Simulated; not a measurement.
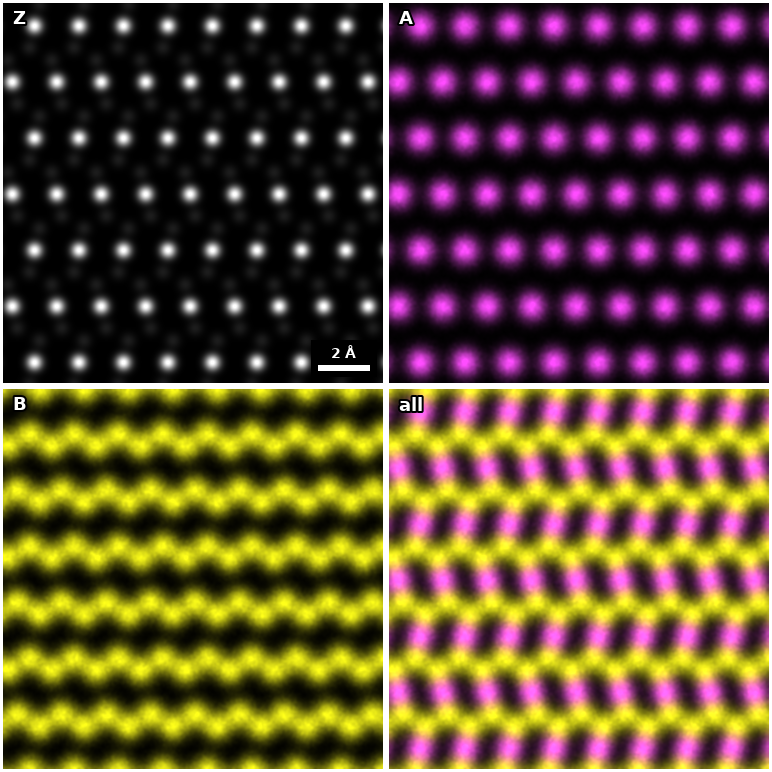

GeO2 (P4_2/mnm, No. 136) along [102]. Panel Z: Simulated incoherent Z contrast: every atom adds Z^1.6 spread by a probe of 0.50 Å full width; channelling and multiple scattering are left out. The other panels are simulated element maps (the number of atoms of one element along the beam, blurred by 0.9 Å, with counting noise; each on its own scale, no channelling); the last overlays them. Atomic positions: coordinates from a relaxation with DFT, r2SCAN, PAW with the program's default frozen-core files, scalar-relativistic.

Space group P4_2/mnm (No. 136). a = 4.411 Å, b = 4.411 Å, c = 2.870 Å, α = 90.00°, β = 90.00°, γ = 90.00°
| atom | site | symmetry | x | y | z |
| --- | --- | --- | --- | --- | --- |
| Ge | 2a | m.mm | 0.5000 | 0.5000 | 0.5000 |
| O | 4f | m.2m | 0.6940 | 0.6940 | 0.0000 |

> Which element does each lettered map show?

A: Ge, B: O. The projected cell (1.75 × 4.41 Å, 90°) holds 6 columns: 4 of O and 2 of Ge. No column is shared by two of the mapped elements.

Cost: the run behind this (6 atoms in its input) needed 20 s on 2 threads of Arm Neoverse V1, with a peak memory of 0.52 GiB. Command: `dft run input.yaml --threads 2 --pin off --max-ram 8192MiB --backend cpu --events-out ev --progress --plain --runs-dir out`. The host was shared, so the time is rough. The program was a development build.
